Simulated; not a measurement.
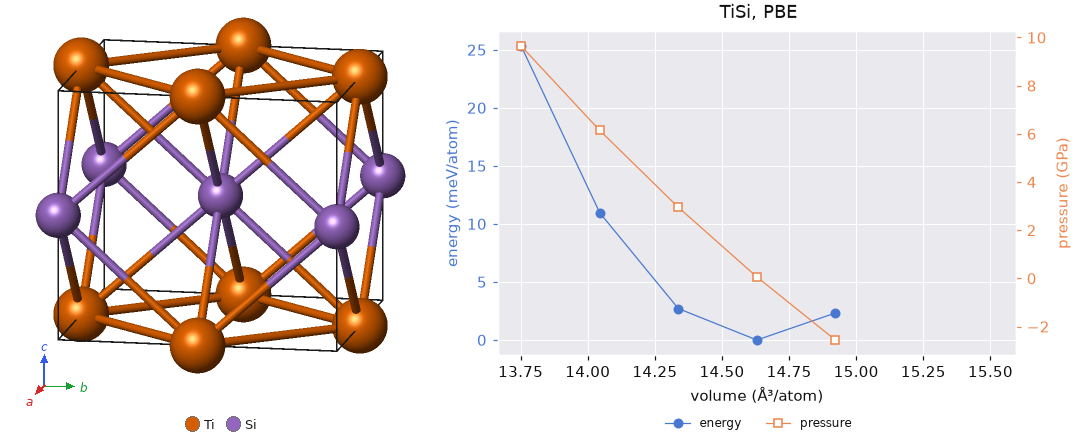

Plotted: energy and pressure against volume for TiSi, space group Cmmm (No. 65). The conventional cell is drawn beside the plot.

Starting cell:
```xyz
2
Lattice="1.8162 -2.1176 0.0000 1.8162 2.1176 0.0000 0.0000 0.0000 3.8039" Properties=species:S:1:pos:R:3 pbc="T T T"
Ti    1.8162    0.0000    0.0000
Si    0.0000    0.0000    1.9020
```

Calculation: plane-wave DFT, no spin polarisation; energies at scaled volumes of the given cell, shape and fractions fixed, counted from the fit's minimum, third-order Birch-Murnaghan fit. Level: PBE.

- k mesh: 10×10×7
- occupations: Fermi–Dirac
- smearing width: 0.05 eV
- potentials: built-in PAW
- wave cutoff: 420 eV
- density cutoff: 1680 eV

The points at volume 15.22 Å³/atom and 15.51 Å³/atom are left out of the plot. What values does the calculation give there?

```json
{"volume (Å³/atom)": "15.22", "energy (meV/atom)": "9.20", "pressure (GPa)": "-4.93"}
{"volume (Å³/atom)": "15.51", "energy (meV/atom)": "20.17", "pressure (GPa)": "-7.06"}
```

Caveats: the atomic fractions, and in a volume scan the shape, are frozen while scaling, which makes layered, chain and framework solids too stiff.

The PBE equation of state behind this (2 atoms in its input) took 17 s of wall time on 2 threads of Arm Neoverse N1. The host was shared, so the time is rough. The program was a development build.
